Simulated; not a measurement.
**Ti$_{17}$SiO$_{36}$ (cell with a defect): density, localisation and related maps**

Ti$_{17}$SiO$_{36}$ (cell with a defect), 54 atoms, a = 9.41 Å, b = 9.41 Å, c = 9.41 Å, α = 105.41°, β = 105.41°, γ = 117.93°.

Computed without spin polarisation.

The calculation used DFT PBE, scalar-relativistic, plane waves, PAW.

The density is the valence pseudo-density of a PAW calculation; it isn't the true density close to the nuclei.

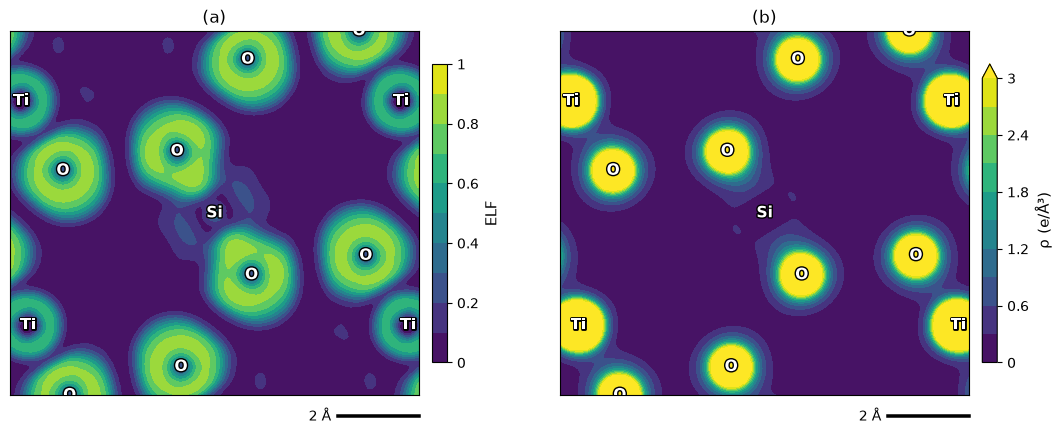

Figure 1. (a) ELF; (b) valence electron density on the (11̄0) plane of the calculation cell.

Q: What do the fields say about this system?

A:
- The section cuts through Si, Ti and O sites.
- Si–O (1.79 Å): ρ at the midpoint is about 0.92 e/Å³; the ELF peaks at about 0.85 between the atoms.
- Ti–O (2.02 Å): ρ at the midpoint is about 0.62 e/Å³; the ELF peaks at about 0.85 in the valence shell of O, 0.6 Å from its nucleus, and is about 0.20 at the midpoint; no shared electron pair shows on this line.
- Between the atoms the lowest density in this plane is 0.02 e/Å³.
- The features right at Ti lie inside the PAW spheres, where the map follows smoothed inner orbitals and isn't to be read closely.

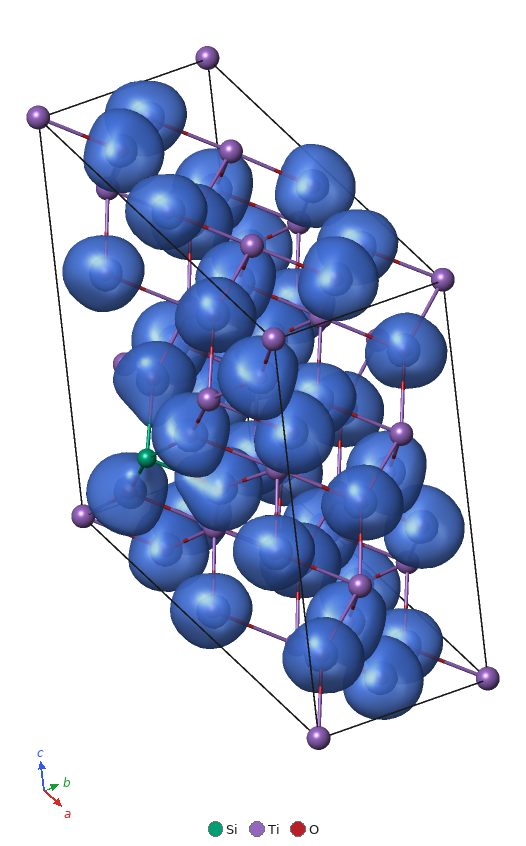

Figure 2. Isosurface of the ELF at 0.7 (blue), seen slightly off an axis. Core shells and regions of very low density are left out. Sticks mark near contacts.

Q: Identify the bonds, lone pairs and shells in this picture.

A: The ELF exceeds this value in six regions on O in which the atom's valence shell and bonds are merged and 30 regions wrapped around O (the valence shell of each), counted in one cell of 54 atoms. Regions shared between cells count once. Along the contacts the grid gives the following. Ti–O (1.92 Å): the ELF peaks at about 0.80 in the valence shell of O, 0.6 Å from its nucleus, and is about 0.25 at the midpoint (no localised pair shows between them).

Q: Metal or insulator at this level of theory?

A: It is gapped, with a Kohn–Sham gap of 2.2 eV at the computed k-points, an upper bound to the gap of this method.

Time and hardware: the PBE relaxation behind this (54 atoms in its input) took 3.5 min (wall time) on 8 threads of Arm Neoverse N1, with a peak memory of 2.7 GiB. The command was `dft run input.yaml --threads 8 --pin off --max-ram 16384MiB --backend cpu --events-out ev --progress --plain --runs-dir out`. The host was shared, and the program was a development build.
